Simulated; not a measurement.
Input file:

```
crystal:
  lattice:
    - [3.5668730067, 0.0, 0.0]
    - [0.0, 3.5668730067, 0.0]
    - [0.0, 0.0, 3.5668730067]
  atoms:
    - { symbol: Co, position: [0.5, 0.5, 0.0], spin: 0.24 }
    - { symbol: Co, position: [0.5, 0.0, 0.5], spin: 0.24 }
    - { symbol: Co, position: [0.0, 0.5, 0.5], spin: 0.24 }
    - { symbol: W, position: [0.0, 0.0, 0.0] }
basis:
  ecutwfc: 420
kpoints:
  mp_grid: { grid: [12, 12, 12] }
hamiltonian:
  xc: pbesol
scf:
  occupations: { method: gaussian, width: 0.1 }
output:
  forces: true
  stress: true
  eigenvalues: true
  populations: true
  write_density: true
  write_potential: true
  elf: true
  volumetric_format: npy
magnetization:
  spin_polarized: true
```

Launched as:

```sh
dft run input.yaml --threads 1 --pin off --max-ram 2560MiB --backend cpu --events-out ev --progress --plain --runs-dir out
```

Below, planes, directions and counts refer to the conventional cell (a = 3.57 Å, b = 3.57 Å, c = 3.57 Å, α = 90.00°, β = 90.00°, γ = 90.00°).

Space group Pm-3m; a structure from a database of computed crystals, not necessarily the ambient phase; computed pressure about −4 GPa in this cell; spin-polarised.

Computed with an electronic-structure code, DFT PBEsol, scalar-relativistic, plane waves, PAW.

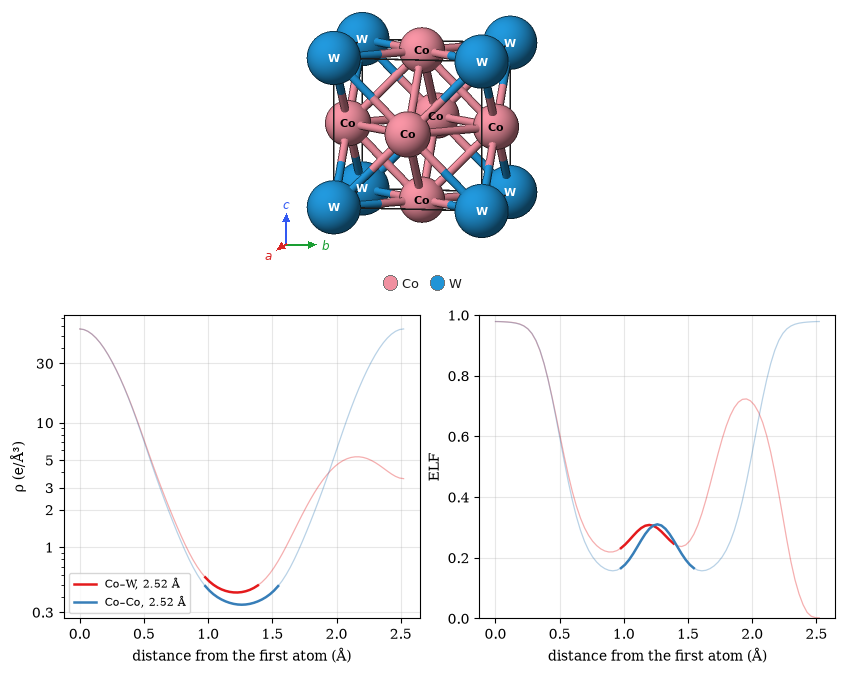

Co3W. Valence electron density and ELF along straight lines between neighbouring atoms. Thin, pale parts lie inside the atomic spheres. The structure is drawn too.

The density is the valence pseudo-density of a PAW calculation; it isn't the true density close to the nuclei.

Q: What can be read from the curves?

A: Co–W (2.52 Å): ρ is about 0.44 e/Å³ halfway; the ELF is about 0.30 at the midpoint (no shared electron pair shows on this line).
Co–Co (2.52 Å): the density is about 0.35 e/Å³ at the midpoint; the ELF is about 0.30 at the midpoint.

Timing: a run of the PBEsol single point behind this (4 atoms in its input) took 33 s on one thread of Arm Neoverse V1, with a peak memory of 0.53 GiB. The host was shared, so the time is rough. The program was a development build.
